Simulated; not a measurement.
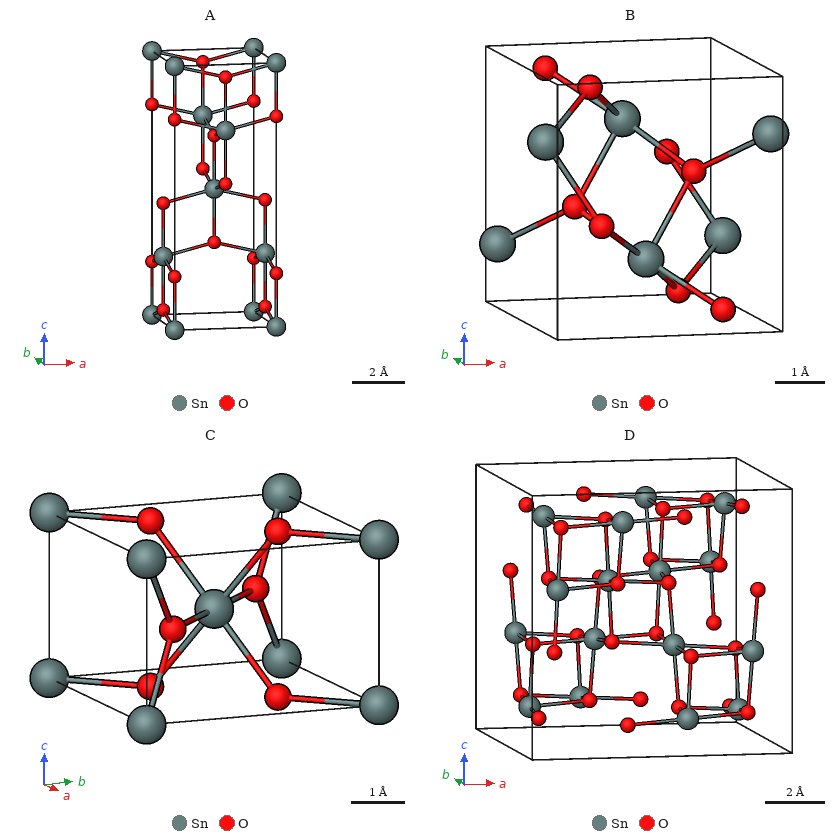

Four structures of SnO2, each relaxed to rest (conventional cells in solid outline, small ones repeated, each panel with its own scale). Method: DFT PBE, scalar-relativistic, plane waves, PAW, without spin polarisation.

What are the structures shown?

A: anatase, I4_1/amd; B: 12 atoms a cell on a primitive orthorhombic lattice, Pbcn; C: rutile, P4_2/mnm; D: 48 atoms a cell on a face-centred cubic lattice, Fd-3m.

Rank them by energy, lowest first.

C, then B (+18 meV/atom), A (+57 meV/atom) and D (+187 meV/atom), energies at zero smearing.

Collect the results in a table.

| panel | structure | E − E(lowest) (meV/atom) | volume (Å³/atom) | gap (eV) |
| --- | --- | --- | --- | --- |
| C | P4_2/mnm | 0 | 12.6 | 1.81 |
| B | Pbcn | 18 | 12.3 | 1.00 |
| A | I4_1/amd | 57 | 14.2 | 1.32 |
| D | Fd-3m | 187 | 15.4 | 1.85 |

Some of these may be structure types tried for this composition rather than known phases, and the most stable form need not be among them. Gaps are taken on the k-mesh, the band path or extra points of each run.

Wall time of the runs: PBE single point (48 atoms), 5.1 s on 4 threads; PBE cell relaxation (3 runs, 6 to 12 atoms), 21 s to 2.9 min each on 1 to 2 threads. They ran on various Arm Neoverse and Intel Xeon processors. This isn't a like-for-like benchmark. The hosts were shared with other jobs. The program was a development build.
